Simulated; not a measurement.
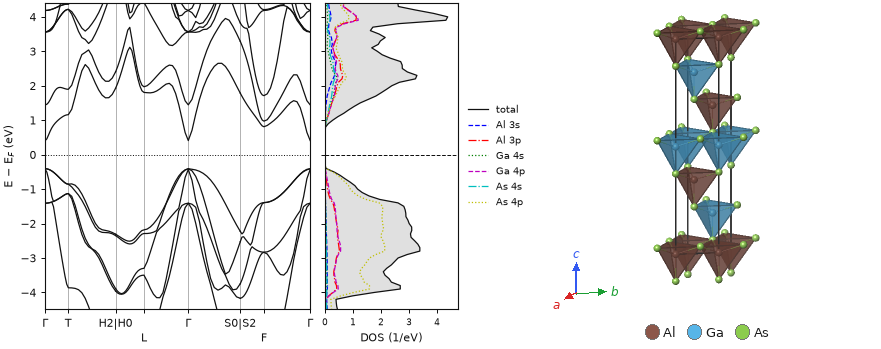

Band structure and density of states, beside the structure. Energies are counted from the Fermi level. The partial curves are projected on Löwdin-orthogonalised atomic shells.

The input:

```
crystal:
  lattice:
    - [2.004269419, 1.1571654886, 6.5443087535]
    - [-2.004269419, 1.1571654886, 6.5443087535]
    - [0.0, -2.3143309772, 6.5443087535]
  atoms:
    - { symbol: Al, position: [0.9997717125, 0.9997717125, 0.9997717125] }
    - { symbol: Ga, position: [0.5001340216, 0.5001340216, 0.5001340216] }
    - { symbol: As, position: [0.1250009007, 0.1250009007, 0.1250009007] }
    - { symbol: As, position: [0.6250943652, 0.6250943652, 0.6250943652] }
basis:
  ecutwfc: 420
kpoints:
  mp_grid: { grid: [12, 12, 12] }
  band_path:
    path:
      - [[0.0, 0.0, 0.0], [-0.5, -0.5, -0.5], [-0.5, -0.18751024, -0.81248976]]
      - [[-0.18751024, 0.18751024, -0.5], [0.0, 0.0, -0.5], [0.0, 0.0, 0.0], [0.0, 0.34375512, -0.34375512]]
      - [[-0.34375512, 0.0, -0.65624488], [-0.5, 0.0, -0.5], [0.0, 0.0, 0.0]]
    npoints: 14
hamiltonian:
  xc: pbesol
scf:
  occupations: { method: gaussian, width: 0.02 }
  n_extra_bands: 10
output:
  forces: true
  stress: true
  eigenvalues: true
  populations: true
  dos: { projected: true, de: 0.02, nscf_kmesh: { grid: [18, 18, 18] } }
  bader: true
  write_density: true
  write_potential: true
  elf: true
  volumetric_format: npy
```

Launched with:
```bash
dft run input.yaml --threads 1 --pin off --max-ram 2560MiB --backend cpu --events-out ev --progress --plain --runs-dir out
```

What does the band structure say about the gap?

The material is gapped. The gap along this path is 0.82 eV and direct: both edges lie at Γ.

How much do the top valence band and the lowest conduction band disperse along the path?

The top valence band spans 2.1 eV and the lowest conduction band 2.7 eV.

What are the direct gaps at Γ, L and T?

The direct gaps are 0.82 eV at Γ, 3.99 eV at L and 2.02 eV at T.

Where is the tallest peak in the window, and which states make it?

The tallest peak in the window is at 4.0 eV; by projected weight it is Ga 4p (30 %), Al 3p (30 %) and As 4p (25 %).

Timing: a run of the PBEsol single point behind this (4 atoms in its input) took 3.1 min of wall time on one thread of Intel Xeon Platinum 8488C (Sapphire Rapids), with a peak memory of 1.2 GiB. The host was shared, and the program was a development build.
